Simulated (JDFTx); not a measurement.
**BeCo: 7 runs along one coordinate**

System: BeCo (Pm-3m, 2 atoms in the cell).
Method: Kohn-Sham DFT of a periodic cell, PBE, PseudoDojo-SR-PBE-0.5-standard, spin-polarised (JDFTx 1.7.0 (patched build)).

The 7 runs differ only in the geometry, by an even scaling of the cell at fixed fractional positions. The structure derives from an entry of the Crystallography Open Database.

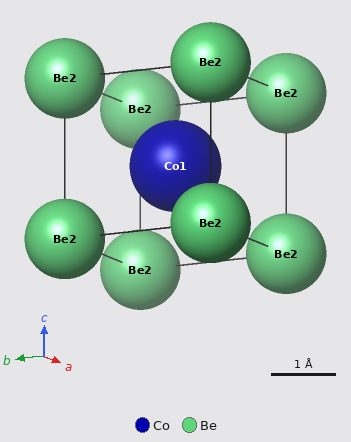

Figure 1. The structure of run 4 (spheres-only view of the cell of the calculation, seen at an oblique angle; atoms are numbered from 1 in the order of the input).

**Input of run 4**
```
lattice \
    4.9246262808     0.0000000000     0.0000000000 \
    0.0000000000     4.9246262808     0.0000000000 \
    0.0000000000     0.0000000000     4.9246262808
coords-type Lattice
ion Co     0.5000000000     0.5000000000     0.5000000000 1
ion Be     0.0000000000     0.0000000000     0.0000000000 1

ion-species pseudo/Co.upf
ion-species pseudo/Be.upf
elec-cutoff 48 384
elec-ex-corr gga-PBE
kpoint-folding 10 10 10
elec-smearing Fermi 0.0018374661
elec-n-bands 18
spintype z-spin
initial-magnetic-moments Co 2
elec-initial-magnetization 2 no
electronic-SCF nIterations 100 energyDiffThreshold 1e-09
electronic-minimize nIterations 30 energyDiffThreshold 1e-7
forces-output-coords Cartesian

dump-name run.$VAR
dump End Ecomponents EigStats BandEigs Kpoints Forces Stress
```

Command:
```bash
jdftx -c 1 -i BeCo.in -o BeCo.out
```

Lattice vectors (Å) and fractional positions of run 4:
```
   2.606000    0.000000    0.000000
   0.000000    2.606000    0.000000
   0.000000    0.000000    2.606000
Co  0.500000  0.500000  0.500000
Be  0.000000  0.000000  0.000000
```

Run 2 differs from it as follows:
```diff
-    4.9246262808     0.0000000000     0.0000000000 \
-    0.0000000000     4.9246262808     0.0000000000 \
-    0.0000000000     0.0000000000     4.9246262808
+    4.8580691181     0.0000000000     0.0000000000 \
+    0.0000000000     4.8580691181     0.0000000000 \
+    0.0000000000     0.0000000000     4.8580691181
```

**Results, with one run withheld**

```tsv
run	volume per atom (Å³)	free energy per atom, from the lowest run given (meV)	pressure (GPa)
1	8.318	13.80	10.97
2	8.495	?	?
3	8.672	0.00	1.74
4	8.849	0.24	−2.21
5	9.026	4.61	−5.74
6	9.203	12.69	−8.93
7	9.380	24.12	−11.81
```

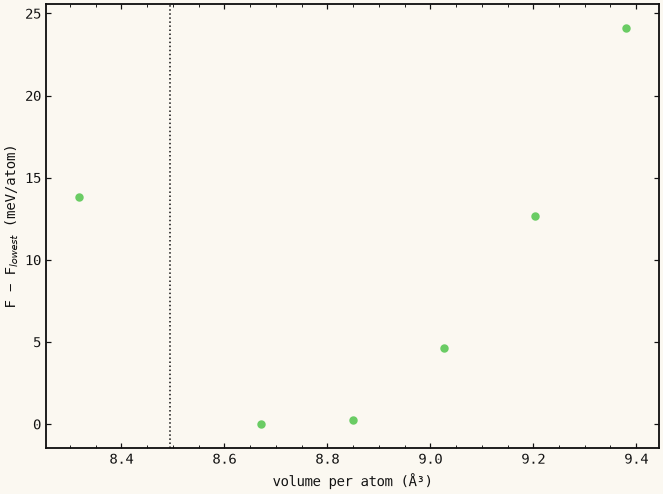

Figure 2. Free energy per atom of the runs given; the dotted line marks run 2.

What should run 2 give?

A cubic polynomial in V^(−2/3) (the Birch–Murnaghan form), fitted to the 6 runs given, misses them by under 0.01 meV per atom. With x = V^(−2/3) − 0.23291 Å⁻², it reads F = 1.0246 − 1122.3 x + 2.1607e+05 x² + 1.0442e+05 x³ (meV per atom). At run 2 it gives 4.35 meV per atom, and the run itself gives 4.35. The slope of the fit gives a pressure −dF/dV of 6.16 GPa there, and the run prints 6.12 GPa. The fit has its minimum at 8.750 Å³ per atom, where V d²F/dV² gives 196 GPa: the bulk modulus at this level, since symmetry fixes the shape and the positions.

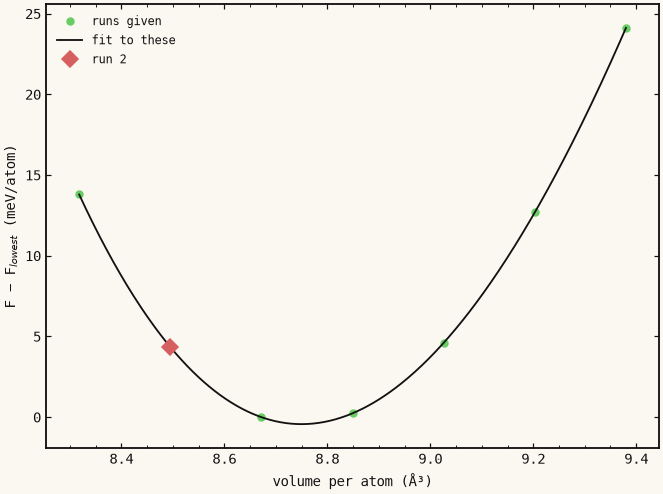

Figure 3. The fit and the withheld run.

**Some lines of the output (run 2)**
```
[...]
unit cell volume = 114.654
     Etot =     -156.4647700910201706
        F =     -156.4652864377706578
	HOMO-LUMO gap: +0.000632
	Optical gap  : +0.004402 at state 62 ( [ +0.000000 +0.100000 +0.100000 ] spin -1 )
```

Run times: 7 timed runs behind this (PBE equation of state; inputs of 2 atoms) took 59 to 65 s of wall time each (median 63 s), on one thread of Intel Xeon 6975P-C (Granite Rapids). The hosts were shared with other jobs.
